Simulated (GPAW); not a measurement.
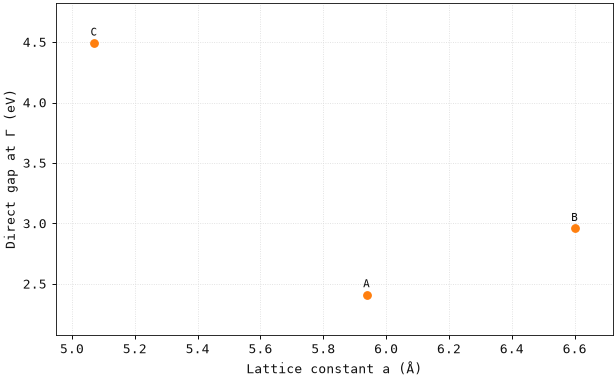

Direct gap at Γ, for three zincblende crystals against the lattice constant, each in its database cell. All by GPAW with LDA, without spin-orbit coupling, no moments; potentials: the program's PAW data sets (release 1.2.1) made for this functional.

Which letter is which compound? They are BeSe, MgSe and CaSe.

A is MgSe; B is CaSe; C is BeSe.

How does the value at Γ change from Be to Ca?

BeSe 4.49, MgSe 2.41 and CaSe 2.96 eV: it doesn't move in one direction down the group.

```csv
compound,a (Å),k mesh,Γ (eV),smallest gap found (eV)
BeSe,5.070,7×7×7,4.49,2.52
MgSe,5.938,6×6×6,2.41,2.41
CaSe,6.600,7×7×7,2.96,2.87
```

Spin-orbit coupling is left out, which matters for Se. LDA, GGA and most meta-GGA functionals understate gaps. The usual form of MgSe is rocksalt. The usual form of CaSe is rocksalt. The cells aren't all at rest for this functional, so they lie at different pressures. In BeSe and CaSe the smallest gap is indirect or lies off these points.

Cost: 3 timed runs behind this (inputs of 2 atoms) took 6.5 to 44 s of wall time each, on one thread of Arm Neoverse V1 or Arm Neoverse V2. The hosts were shared with other jobs.
